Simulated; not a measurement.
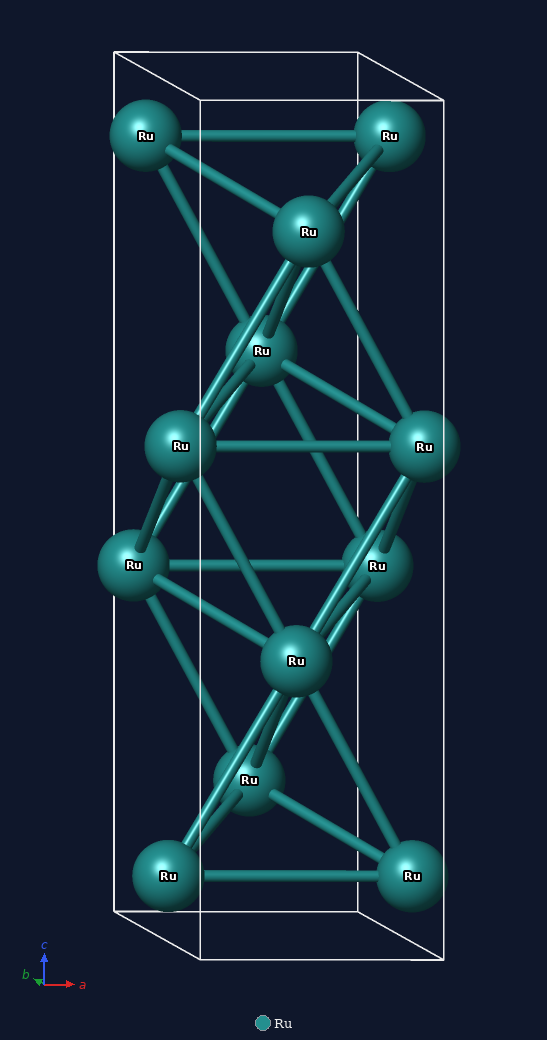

The image is a ball-and-stick drawing of a crystal, viewed slightly off an axis. The conventional unit cell is drawn as a box. Some neighbours outside the box are added.

Ru, space group P2_1/m (No. 11), a = 2.72 Å, b = 4.30 Å, c = 9.43 Å, α = 90.00°, β = 91.65°, γ = 90.00°.

Run with DFT PBE, scalar-relativistic, plane waves, PAW and these settings: a kinetic-energy cutoff of 420 eV, k-points about 0.11 Å⁻¹ apart, Gaussian smearing of 0.15 eV, no spin polarisation.

Question: Is the electronic structure metallic or gapped?

Answer: No gap: in this calculation bands cross the Fermi level.

Question: Under what pressure is the structure?

Answer: The computed pressure is 0.7 GPa (compressed: it would expand). The stress isn't hydrostatic: its largest component is 5.2 GPa in size.

It goes back to a structure as deposited in the Crystallography Open Database. The cell was then strained or its atoms displaced on purpose. It was run through an electronic-structure code as a DFT input.

At this level of theory the run's own cell isn't at rest (forces up to 0.8 eV/Å), so its distances can differ from those at equilibrium, the more so the softer the solid.

The PBE single point behind this (8 atoms in its input) took 64 s on 2 threads of Intel Xeon Platinum 8488C (Sapphire Rapids), with a peak memory of 2.9 GiB. The command was `dft run input.yaml --threads 2 --pin off --max-ram 5120MiB --backend cpu --events-out ev --progress --plain --runs-dir out`. The host was shared, and the program was a development build.
